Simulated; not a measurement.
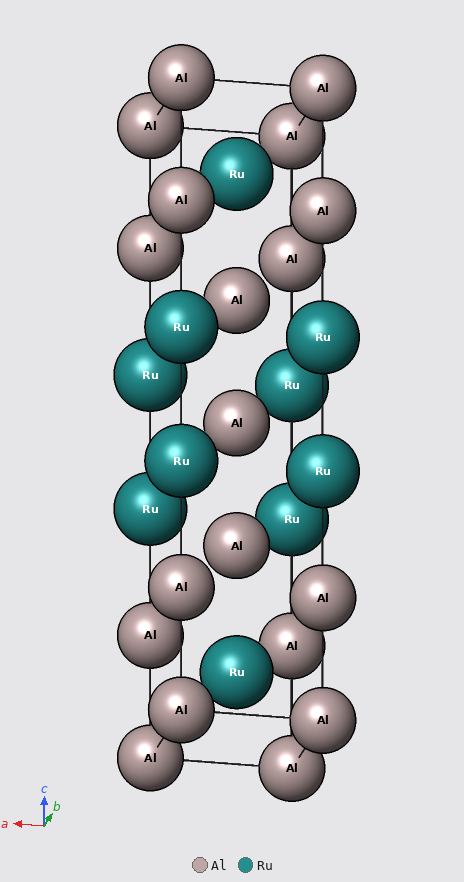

Drawn in the spheres-only manner and seen from a general direction. The conventional unit cell is outlined; an atom on or near a face, edge or corner is repeated at each equivalent position.

Al3Ru2, space group I4/mmm (No. 139), a = 3.08 Å, b = 3.08 Å, c = 14.27 Å, α = 90.00°, β = 90.00°, γ = 90.00°.

Level of theory and settings: unnamed code, DFT r2SCAN, scalar-relativistic, plane waves, PAW, a kinetic-energy cutoff of 500 eV, a 12×12×4 k-point mesh, Gaussian smearing of 0.1 eV, no spin polarisation.

**What is the band gap, if any?**

No gap: in this calculation bands cross the Fermi level.

**What is the computed pressure?**

The computed pressure is 0.1 GPa, close to zero.

Its origin is a structure listed in the Materials Project. Earlier steps of the study may have refined or changed the cell and positions. It was run through an electronic-structure code as a DFT input.

Run time: a run of the r2SCAN single point behind this (10 atoms in its input) took 59 s (wall time) on one thread of Intel Xeon Platinum 8375C (Ice Lake), with a peak memory of 0.96 GiB. The host was shared, so the time is rough. The program was a development build.
